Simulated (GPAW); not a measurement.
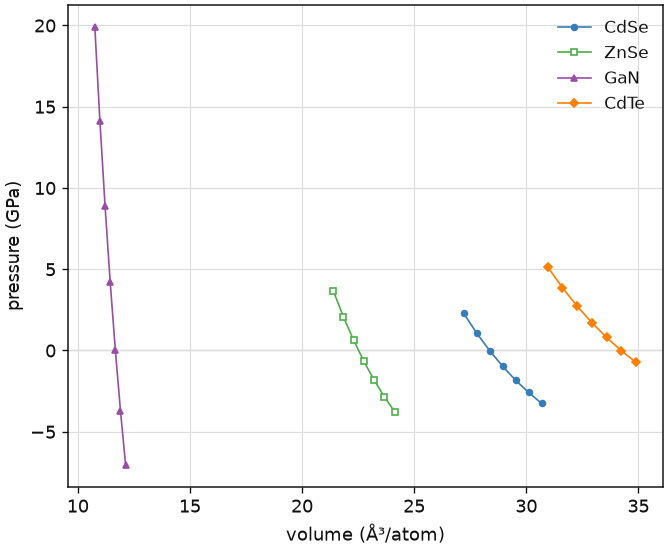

The figure shows the pressure against volume, with one curve for each compound, for CdSe, CdTe, GaN and ZnSe (all in space group F-43m (No. 216)).

Method: PAW DFT in plane waves, on a grid or in atomic orbitals, no spin polarisation; energies at scaled volumes of the given cell, shape and fractions fixed, counted from the fit's minimum, third-order Birch-Murnaghan fit (GPAW 26.7.0). Level: revPBE with D4.

occupations Fermi–Dirac; smearing width 0.05 eV; potentials GPAW PAW data sets (gpaw data 1.2.1).

Settings that differ: CdSe: wave cutoff 600 eV, k mesh 6×6×6; ZnSe: wave cutoff 600 eV, k mesh 7×7×7; GaN: wave cutoff 800 eV, k mesh 10×10×10; CdTe: wave cutoff 600 eV, k mesh 6×6×6.

Order the curves by fitted equilibrium volume, smallest first.

Answer. GaN 11.709, ZnSe 22.520, CdSe 28.366, CdTe 34.236 Å³/atom.

Order the curves by fitted bulk modulus, smallest first.

Answer. CdTe 39.9, CdSe 49.9, ZnSe 63.9, GaN 198.7 GPa.

For CdSe: how does the pressure vary with volume?

Answer. It falls from 2.29 GPa at volume 27.21 Å³/atom to −3.26 GPa at 30.68 Å³/atom, and changes sign near 28.36 Å³/atom.

Time and hardware: 4 timed runs behind this (revPBE+D4 equation of state; inputs of 2 atoms) took 26 to 82 s of wall time each, on one thread of various AMD EPYC and Intel Xeon processors. The hosts were shared, so the times are rough.
